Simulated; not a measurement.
System: InAs, space group Fm-3m (No. 225).

Starting cell:
```
In As
1.0
     0.00000    2.87730    2.87730
     2.87730    0.00000    2.87730
     2.87730    2.87730    0.00000
In As
1 1
Direct
  0.50000 0.50000 0.50000
  0.00000 0.00000 0.00000
```

How it was computed, with an electronic-structure code: plane-wave DFT, no spin polarisation; energies at scaled volumes of the given cell, shape and fractions fixed, counted from the fit's minimum, third-order Birch-Murnaghan fit. Level: HSE06.

```tsv
setting	value
k mesh	6×6×6
occupations	Fermi–Dirac
smearing width	0.05 eV
potentials	built-in PAW
wave cutoff	420 eV
density cutoff	1680 eV
```

Predict the energy and pressure against volume. The volume takes the values 22.39, 22.87, 23.34, 23.82, 24.30, 24.77, 25.25 Å³/atom.

A third-order Birch–Murnaghan fit gives V0 = 22.94 Å³/atom, B0 = 66.7 GPa and B′ = 3.4. The energy is 2.81 meV/atom at volume 22.39 Å³/atom and 42.15 meV/atom at 25.25 Å³/atom; the lowest computed point is at volume 22.87 Å³/atom (0.01 meV/atom). The pressure falls from 1.76 GPa at volume 22.39 Å³/atom to −5.42 GPa at 25.25 Å³/atom, and changes sign near 22.92 Å³/atom.

```
volume (Å³/atom)  energy (meV/atom)  pressure (GPa)
           22.39               2.81            1.76
           22.87               0.01            0.14
           23.34               1.51           -1.12
           23.82               6.68           -2.36
           24.30              15.40           -3.51
           24.77              27.34           -4.52
           25.25              42.15           -5.42
```

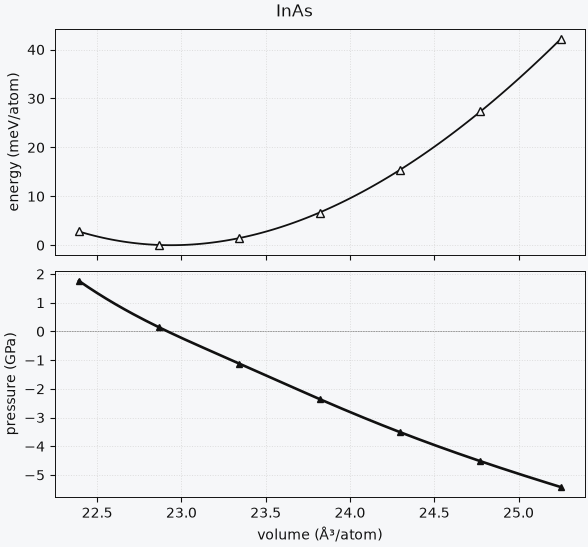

Timing: the HSE06 equation of state behind this (2 atoms in its input) took 3.1 min of wall time on 2 threads of AMD EPYC 7R13 (Zen 3). The host was shared with other jobs. The program was a development build.
